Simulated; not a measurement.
```yaml
crystal:
  lattice:
    - [5.35652, 0.00000, 0.00000]
    - [0.00000, 0.00000, -5.35652]
    - [0.00000, 5.35652, 0.00000]
  atoms:
    - { symbol: Zn, position: [0.50000, 0.50000, 0.00000] }
    - { symbol: Zn, position: [0.00000, 0.50000, 0.50000] }
    - { symbol: Zn, position: [0.00000, 0.00000, 0.00000] }
    - { symbol: Zn, position: [0.50000, 0.00000, 0.50000] }
    - { symbol: S, position: [0.75000, 0.75000, 0.25000] }
    - { symbol: S, position: [0.25000, 0.75000, 0.75000] }
    - { symbol: S, position: [0.25000, 0.25000, 0.25000] }
    - { symbol: S, position: [0.75000, 0.25000, 0.75000] }
```

Space group F-43m.

All numbers below come from DFT PBEsol, scalar-relativistic, plane waves, PAW.

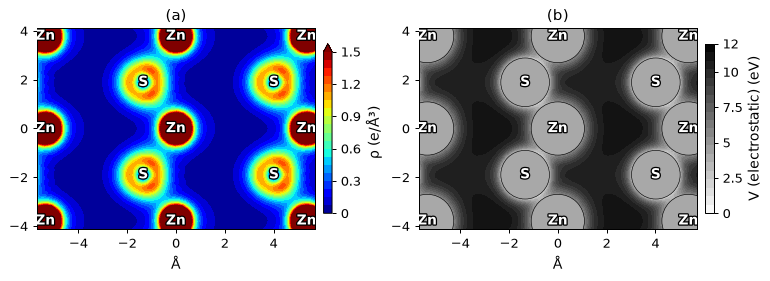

ZnS. (a) valence pseudo-density; (b) electrostatic potential (local pseudopotential plus Hartree) felt by an electron on the (110) plane of the conventional cell. Grey discs cover the atomic cores in the potential map.

The density is the valence pseudo-density of a PAW calculation; it isn't the true density close to the nuclei.

Q: Read the bonding off the picture.

A: Atoms in the plane: Zn and S. Zn–S (2.32 Å): ρ is about 0.53 e/Å³ halfway. Between the atoms the lowest density in this plane is 0.02 e/Å³. Outside the cores the potential energy rises away from the atoms and is highest about 2.3 Å from the nearest atoms; its zero is arbitrary.

Q: Does the calculation give a band gap?

A: It is gapped, with a Kohn–Sham gap of 2.1 eV at the computed k-points (the band edges may lie off the mesh, which would make the gap smaller).

Time and hardware: a run of the PBEsol cell relaxation behind this (2 atoms in its input) needed 8.5 s on 2 threads of Arm Neoverse V1, with a peak memory of 0.33 GiB. Command: `dft run input.yaml --threads 2 --pin off --max-ram 5120MiB --backend cpu --events-out ev --progress --plain --runs-dir out`. The host was shared, and the program was a development build.
